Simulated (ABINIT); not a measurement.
## Geometry relaxation, with input and output: TiAu (part 1 of 4)

- system: TiAu (P-6m2, 2 atoms in the cell)
- method: Kohn-Sham DFT of a periodic cell, PBE, JTH PAW PBE v2.0, no spin polarisation (ABINIT 10.8.3)

The structure derives from a Materials Project entry.

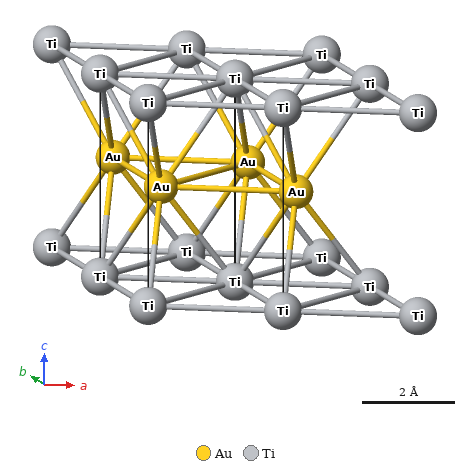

**Figure 1.** The input geometry (ball-and-stick view of the cell of the calculation, repeated 2 × 2 × 1, seen slightly off an axis).

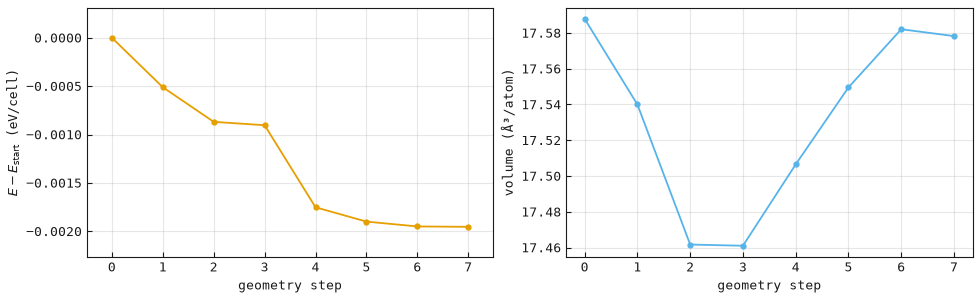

**Figure 2.** Progress of the relaxation, step by step (steps are counted from 0).

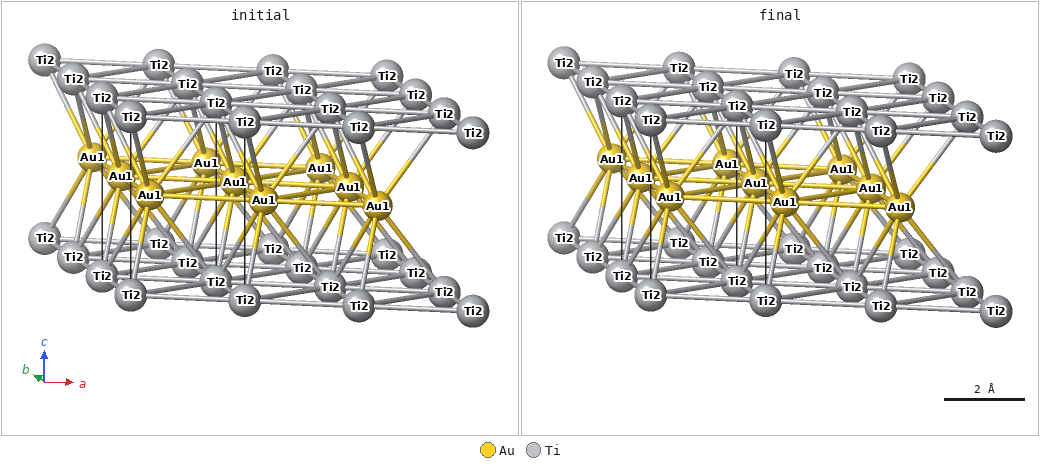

**Figure 3.** Before (left) and after (right) the relaxation, at one scale (ball-and-stick view of the cell of the calculation, repeated 3 × 3 × 1, seen slightly off an axis). After 7 geometry steps the energy has fallen by 2.0 meV per cell of the calculation. All forces vanish by symmetry, so only the cell relaxes. The atoms keep their places relative to the cell (all moves are under 0.005 Å). The volume changes by −0.1 %, with a = b 2.986 → 3.014 Å (+0.9 %), c 4.554 → 4.469 Å (−1.9 %). Among the contacts that change: Au1–Au1 2.986 → 3.014 Å, Ti2–Ti2 2.986 → 3.014 Å, Au1–Ti2 2.856 → 2.832 Å. The space group stays P-6m2 (No. 187). (Atoms are counted from 1 in the order of the input.)

The input and output of the run follow.

The input
```
# Pseudopotentials
pp_dirpath "./"
pseudos "Au.GGA_PBE-JTH.xml, Ti.GGA_PBE-JTH.xml"

# Structure
acell 5.6436215806 5.6436215805 8.6058467866
rprim
     1.0000000000     0.0000000000     0.0000000000
    -0.5000000000     0.8660254038     0.0000000000
     0.0000000000     0.0000000000     1.0000000000
ntypat 2
znucl 79 22
natom 2
typat 1 2
chkprim 0
chksymtnons 0
tolsym 1.0e-6
xred
            1/3            2/3            1/2
            0.0            0.0            0.0

# Plane-wave basis
ecut 20.0
pawecutdg 40.0
pawxcdev 0
ecutsm 0.5

# k points
kptopt 1
ngkpt 8 8 4
nshiftk 1
shiftk 0.0 0.0 0.0

# Exchange and correlation
ixc 11

# Bands and occupations
nband 16
occopt 3
tsmear 0.05 eV

# SCF cycle
nstep 80
tolvrs 1.0e-10

# Output
iomode 3
prteig 0
prtebands 0
prtwf 0
prtden 0

# Relaxation
ionmov 2
optcell 2
ntime 50
tolmxf 2.0e-5
dilatmx 1.08
```

Run as:
```bash
abinit run.abi > log 2>&1
```

Output
```
.Version 10.8.3 of ABINIT
 Symmetries : space group P-6 m 2 (#187); Bravais hP (primitive hexag.)
================================================================================
 Values of the parameters that define the memory need of the present run
     intxc =       0    ionmov =       2      iscf =      17    lmnmax =      18
     lnmax =       6     mgfft =      40  mpssoang =       3    mqgrid =    3001
     natom =       2  nloc_mem =       2    nspden =       1   nspinor =       1
    nsppol =       1      nsym =      12    n1xccc =       1    ntypat =       2
    occopt =       3   xclevel =       2
       mpw =        1298          nfft =       29160          nkpt =          30
 PAW method is used; the additional fine FFT grid is defined by:
   mgfftf=        54    nfftf =     69984
================================================================================
================================================================================

--------------------------------------------------------------------------------
------------- Echo of variables that govern the present computation ------------
--------------------------------------------------------------------------------
 -outvars: echo values of preprocessed input variables --------
            acell      5.6436215806E+00  5.6436215805E+00  8.6058467866E+00 Bohr
              amu      1.96966540E+02  4.78800000E+01
          chkprim           0
      chksymtnons           0
          dilatmx      1.08000000E+00
             ecut      2.00000000E+01 Hartree
           ecutsm      5.00000000E-01 Hartree
           ionmov           2
              ixc          11
         kptrlatt        8    0    0      0    8    0      0    0    4
          kptrlen      3.44233871E+01
            natom           2
            nband          16
            ngfft          27      27      40
          ngfftdg          36      36      54
             nkpt          30
            nstep          80
             nsym          12
            ntime          50
           ntypat           2
           occopt           3
          optcell           2
        pawecutdg      4.00000000E+01 Hartree
         pawxcdev           0
           prtden           0
        prtebands           0
           prteig           0
            prtwf           0
            rprim      1.0000000000E+00  0.0000000000E+00  0.0000000000E+00
                      -5.0000000000E-01  8.6602540380E-01  0.0000000000E+00
                       0.0000000000E+00  0.0000000000E+00  1.0000000000E+00
          spgroup         187
           tolmxf      2.00000000E-05
           tolsym      1.00000000E-06
           tolvrs      1.00000000E-10
           tsmear      1.83746611E-03 Hartree
            typat      1  2
           useylm           1
           xangst      1.7638903266E-11  1.7242426795E+00  2.2770089985E+00
                       0.0000000000E+00  0.0000000000E+00  0.0000000000E+00
            xcart      3.3332696335E-11  3.2583464388E+00  4.3029233933E+00
                       0.0000000000E+00  0.0000000000E+00  0.0000000000E+00
             xred      3.3333333333E-01  6.6666666667E-01  5.0000000000E-01
                       0.0000000000E+00  0.0000000000E+00  0.0000000000E+00
            znucl       79.00000   22.00000

================================================================================

 chkinp: Checking input parameters for consistency.

================================================================================
== DATASET  1 ==================================================================

--- !DatasetInfo
iteration_state: {dtset: 1, }
dimensions: {natom: 2, nkpt: 30, mband: 16, nsppol: 1, nspinor: 1, nspden: 1, mpw: 1298, }
cutoff_energies: {ecut:  20.0, pawecutdg:  40.0, }
electrons: {nelect:   2.30000000E+01, charge:   0.00000000E+00, occopt:   3.00000000E+00, tsmear:   1.83746611E-03, }
meta: {optdriver: 0, ionmov: 2, optcell: 2, iscf: 17, paral_kgb: 0, }
...

 Exchange-correlation functional for the present dataset will be:
  GGA: Perdew-Burke-Ernzerhof functional - ixc=11
  J.P.Perdew, K.Burke, M.Ernzerhof, PRL 77, 3865 (1996)

 Real(R)+Recip(G) space primitive vectors, cartesian coordinates (Bohr,Bohr^-1):
 R(1)=  5.6436216  0.0000000  0.0000000  G(1)=  0.1771912  0.1023014  0.0000000
 R(2)= -2.8218108  4.8875197  0.0000000  G(2)=  0.0000000  0.2046028  0.0000000
 R(3)=  0.0000000  0.0000000  8.6058468  G(3)=  0.0000000  0.0000000  0.1162001
 Unit cell volume ucvol=  2.3737775E+02 bohr^3
 Angles (23,13,12)=  9.00000000E+01  9.00000000E+01  1.20000000E+02 degrees

 Coarse grid specifications (used for wave-functions):

 getcut: wavevector=  0.0000  0.0000  0.0000  ngfft=  27  27  40
         ecut(hartree)=     23.328   => boxcut(ratio)=   2.12099

 Fine grid specifications (used for densities):

 getcut: wavevector=  0.0000  0.0000  0.0000  ngfft=  36  36  54
         ecut(hartree)=     46.656   => boxcut(ratio)=   2.04071

--- Pseudopotential description ------------------------------------------------
- pspini: atom type   1  psp file is ./Au.GGA_PBE-JTH.xml
 Pseudopotential format is: paw10
 basis_size (lnmax)=  6 (lmn_size= 18), orbitals=   0   0   1   1   2   2
 Spheres core radius: rc_sph= 2.50869560
 Shapefunction is SIN type: shapef(r)=[sin(pi*r/rshp)/(pi*r/rshp)]**2
 Radius for shape functions =  2.26305713
 Compensation charge density is not taken into account in XC energy/potential

- pspini: atom type   2  psp file is ./Ti.GGA_PBE-JTH.xml
 Pseudopotential format is: paw10
 basis_size (lnmax)=  6 (lmn_size= 18), orbitals=   0   0   1   1   2   2
 Spheres core radius: rc_sph= 2.30802695
 Shapefunction is BESSEL type: shapef(r,l)=aa(1,l)*jl(q(1,l)*r)+aa(2,l)*jl(q(2,l)*r)
 Radius for shape functions =  2.01037111
 Compensation charge density is not taken into account in XC energy/potential

   1.39602351E+03                                ecore*ucvol(ha*bohr**3)
--------------------------------------------------------------------------------

================================================================================

=== [ionmov= 2] Broyden-Fletcher-Goldfarb-Shanno method (forces)
================================================================================

--- Iteration: ( 1/50) Internal Cycle: (1/1)
--------------------------------------------------------------------------------

---SELF-CONSISTENT-FIELD CONVERGENCE--------------------------------------------

--- !BeginCycle
iteration_state: {dtset: 1, itime: 1, icycle: 1, }
solver: {iscf: 17, nstep: 80, nline: 4, wfoptalg: 10, }
tolerances: {tolvrs: 1.00E-10, }
...

     iter   Etot(hartree)      deltaE(h)  residm     nres2
 ETOT  1  -90.754198194798    -9.075E+01 5.795E+00 2.886E+01
 ETOT  2  -92.995535671068    -2.241E+00 9.519E-02 4.490E+01
 ETOT  3  -92.826637144068     1.689E-01 1.062E-01 5.969E+00
 ETOT  4  -92.820360309026     6.277E-03 1.457E-01 2.623E+00
 ETOT  5  -92.815496804879     4.864E-03 1.422E-02 8.857E-01
 ETOT  6  -92.816853179031    -1.356E-03 6.703E-03 2.119E-01
 ETOT  7  -92.817739308803    -8.861E-04 6.159E-03 7.657E-02
 ETOT  8  -92.817901139785    -1.618E-04 8.844E-04 2.453E-02
 ETOT  9  -92.817984582421    -8.344E-05 5.951E-04 2.192E-02
 ETOT 10  -92.817944664462     3.992E-05 1.880E-04 3.193E-03
 ETOT 11  -92.817944417757     2.467E-07 1.683E-04 4.255E-05
 ETOT 12  -92.817949349493    -4.932E-06 1.424E-04 2.424E-04
 ETOT 13  -92.817949362184    -1.269E-08 9.913E-05 1.465E-05
 ETOT 14  -92.817949490996    -1.288E-07 9.957E-05 2.437E-05
 ETOT 15  -92.817949479914     1.108E-08 7.186E-05 6.436E-06
 ETOT 16  -92.817949481326    -1.412E-09 6.810E-05 3.181E-06
 ETOT 17  -92.817949493527    -1.220E-08 4.933E-05 5.587E-06
 ETOT 18  -92.817949486650     6.877E-09 4.577E-05 8.509E-07
 ETOT 19  -92.817949485416     1.234E-09 3.590E-05 8.191E-08
 ETOT 20  -92.817949486837    -1.421E-09 3.107E-05 2.989E-07
 ETOT 21  -92.817949486283     5.542E-10 2.793E-05 1.185E-09
 ETOT 22  -92.817949486362    -7.928E-11 2.325E-05 3.521E-10
 ETOT 23  -92.817949486372    -9.791E-12 2.168E-05 1.725E-09
 ETOT 24  -92.817949486373    -4.263E-13 1.782E-05 1.530E-09
 ETOT 25  -92.817949486370     2.487E-12 1.677E-05 4.146E-11

 At SCF step   25       nres2   =  4.15E-11 < tolvrs=  1.00E-10 =>converged.

 Cartesian components of stress tensor (hartree/bohr^3)
  sigma(1 1)=  2.08803929E-05  sigma(3 2)=  0.00000000E+00
  sigma(2 2)=  2.08803929E-05  sigma(3 1)=  0.00000000E+00
  sigma(3 3)=  4.90739514E-05  sigma(2 1)= -2.53666763E-13

--- !ResultsGS
iteration_state: {dtset: 1, itime: 1, icycle: 1, }
comment   : Summary of ground state results
lattice_vectors:
- [  5.6436216,   0.0000000,   0.0000000, ]
- [ -2.8218108,   4.8875197,   0.0000000, ]
- [  0.0000000,   0.0000000,   8.6058468, ]
lattice_lengths: [   5.64362,    5.64362,    8.60585, ]
lattice_angles: [ 90.000,  90.000, 120.000, ] # degrees, (23, 13, 12)
lattice_volume:   2.3737775E+02
convergence: {deltae:  2.487E-12, res2:  4.146E-11, residm:  1.677E-05, diffor: null, }
etotal    :  -9.28179495E+01
entropy   :   0.00000000E+00
fermie    :   2.83151198E-01
cartesian_stress_tensor: # hartree/bohr^3
- [  2.08803929E-05,  -2.53666763E-13,   0.00000000E+00, ]
- [ -2.53666763E-13,   2.08803929E-05,   0.00000000E+00, ]
- [  0.00000000E+00,   0.00000000E+00,   4.90739514E-05, ]
pressure_GPa:  -8.9082E-01
xred      :
- [  3.3333E-01,   6.6667E-01,   5.0000E-01, Au]
- [  0.0000E+00,   0.0000E+00,   0.0000E+00, Ti]
cartesian_forces: # hartree/bohr
- [  0.00000000E+00,   4.13191978E-29,  -0.00000000E+00, ]
- [  0.00000000E+00,  -4.13191978E-29,  -0.00000000E+00, ]
force_length_stats: {min:   4.13191978E-29, max:   4.13191978E-29, mean:   4.13191978E-29, }
...

 Integrated electronic density in atomic spheres:
 ------------------------------------------------
 Atom  Sphere_radius  Integrated_density
    1        2.50870          9.53748465
    2        2.30803         10.09601128

---OUTPUT-----------------------------------------------------------------------

 Cartesian coordinates (xcart) [bohr]
  3.33326963348327E-11  3.25834643876461E+00  4.30292339330000E+00
  0.00000000000000E+00  0.00000000000000E+00  0.00000000000000E+00
 Reduced coordinates (xred)
  3.33333333333333E-01  6.66666666666667E-01  5.00000000000000E-01
  0.00000000000000E+00  0.00000000000000E+00  0.00000000000000E+00
 Cartesian forces (fcart) [Ha/bohr]; max,rms= 4.13192E-29 2.38556E-29 (free atoms)
  0.00000000000000E+00  4.13191978471034E-29 -0.00000000000000E+00
  0.00000000000000E+00 -4.13191978471034E-29 -0.00000000000000E+00
 Gradient of E wrt nuclear positions in reduced coordinates (gred)
  0.00000000000000E+00 -2.01948391736579E-28 -0.00000000000000E+00
  0.00000000000000E+00  2.01948391736579E-28 -0.00000000000000E+00
 Scale of Primitive Cell (acell) [bohr]
  5.64362158060000E+00  5.64362158050000E+00  8.60584678660000E+00
 Real space primitive translations (rprimd) [bohr]
  5.64362158060000E+00  0.00000000000000E+00  0.00000000000000E+00
 -2.82181079025000E+00  4.88751965814691E+00  0.00000000000000E+00
  0.00000000000000E+00  0.00000000000000E+00  8.60584678660000E+00
 Unitary Cell Volume (ucvol) [Bohr^3]=  2.37377751933176E+02
 Angles (23,13,12)= [degrees]
  9.00000000000000E+01  9.00000000000000E+01  1.19999999999554E+02
 Lengths [Bohr]
  5.64362158060000E+00  5.64362158057606E+00  8.60584678660000E+00
 Stress tensor in cartesian coordinates (strten) [Ha/bohr^3]
  2.08803928693733E-05 -2.53666763035664E-13  0.00000000000000E+00
 -2.53666763035664E-13  2.08803928569874E-05  0.00000000000000E+00
  0.00000000000000E+00  0.00000000000000E+00  4.90739513859979E-05
 Total energy (etotal) [Ha]= -9.28179494863700E+01

--- Iteration: ( 2/50) Internal Cycle: (1/1)
--------------------------------------------------------------------------------

---SELF-CONSISTENT-FIELD CONVERGENCE--------------------------------------------

--- !BeginCycle
iteration_state: {dtset: 1, itime: 2, icycle: 1, }
solver: {iscf: 17, nstep: 80, nline: 4, wfoptalg: 10, }
tolerances: {tolvrs: 1.00E-10, }
...

     iter   Etot(hartree)      deltaE(h)  residm     nres2
 ETOT  1  -92.818088179894    -9.282E+01 4.272E-03 5.756E-02
 ETOT  2  -92.818187903565    -9.972E-05 5.274E-04 9.455E-02
 ETOT  3  -92.817953784026     2.341E-04 9.770E-05 1.032E-03
 ETOT  4  -92.817967802505    -1.402E-05 1.698E-05 5.340E-04
 ETOT  5  -92.817968348665    -5.462E-07 6.146E-06 2.728E-04
 ETOT  6  -92.817968403905    -5.524E-08 6.298E-06 6.174E-05
 ETOT  7  -92.817968241583     1.623E-07 4.626E-06 6.818E-06
 ETOT  8  -92.817968270623    -2.904E-08 1.015E-05 2.484E-06
 ETOT  9  -92.817968277823    -7.201E-09 2.769E-06 1.467E-07
 ETOT 10  -92.817968278797    -9.732E-10 6.777E-06 4.045E-08
 ETOT 11  -92.817968278868    -7.158E-11 2.266E-06 5.252E-09
 ETOT 12  -92.817968278902    -3.411E-11 5.077E-06 1.185E-09
 ETOT 13  -92.817968278910    -8.058E-12 1.736E-06 1.406E-10
 ETOT 14  -92.817968278911    -7.674E-13 3.853E-06 2.245E-11

 At SCF step   14       nres2   =  2.25E-11 < tolvrs=  1.00E-10 =>converged.

 Cartesian components of stress tensor (hartree/bohr^3)
  sigma(1 1)=  9.96919418E-06  sigma(3 2)=  0.00000000E+00
  sigma(2 2)=  9.96919416E-06  sigma(3 1)=  0.00000000E+00
  sigma(3 3)=  3.35894763E-05  sigma(2 1)= -2.54938001E-13

--- !ResultsGS
iteration_state: {dtset: 1, itime: 2, icycle: 1, }
comment   : Summary of ground state results
lattice_vectors:
- [  5.6400863,   0.0000000,   0.0000000, ]
- [ -2.8200432,   4.8844581,   0.0000000, ]
- [  0.0000000,   0.0000000,   8.5931771, ]
lattice_lengths: [   5.64009,    5.64009,    8.59318, ]
lattice_angles: [ 90.000,  90.000, 120.000, ] # degrees, (23, 13, 12)
lattice_volume:   2.3673142E+02
convergence: {deltae: -7.674E-13, res2:  2.245E-11, residm:  3.853E-06, diffor: null, }
etotal    :  -9.28179683E+01
entropy   :   0.00000000E+00
fermie    :   2.84389679E-01
cartesian_stress_tensor: # hartree/bohr^3
- [  9.96919418E-06,  -2.54938001E-13,   0.00000000E+00, ]
- [ -2.54938001E-13,   9.96919416E-06,   0.00000000E+00, ]
- [  0.00000000E+00,   0.00000000E+00,   3.35894763E-05, ]
pressure_GPa:  -5.2495E-01
xred      :
- [  3.3333E-01,   6.6667E-01,   5.0000E-01, Au]
- [ -4.2270E-30,  -8.4540E-30,   0.0000E+00, Ti]
cartesian_forces: # hartree/bohr
- [  2.38706028E-29,  -1.37816990E-29,  -0.00000000E+00, ]
- [ -2.38706028E-29,   1.37816990E-29,  -0.00000000E+00, ]
force_length_stats: {min:   2.75633979E-29, max:   2.75633979E-29, mean:   2.75633979E-29, }
...

 Integrated electronic density in atomic spheres:
 ------------------------------------------------
 Atom  Sphere_radius  Integrated_density
    1        2.50870          9.54579540
    2        2.30803         10.09732145
```

Time and hardware: a run of the PBE cell relaxation behind this (2 atoms in its input) took 2.3 min on one thread of Intel Xeon 6975P-C (Granite Rapids). The host was shared, so the time is rough.
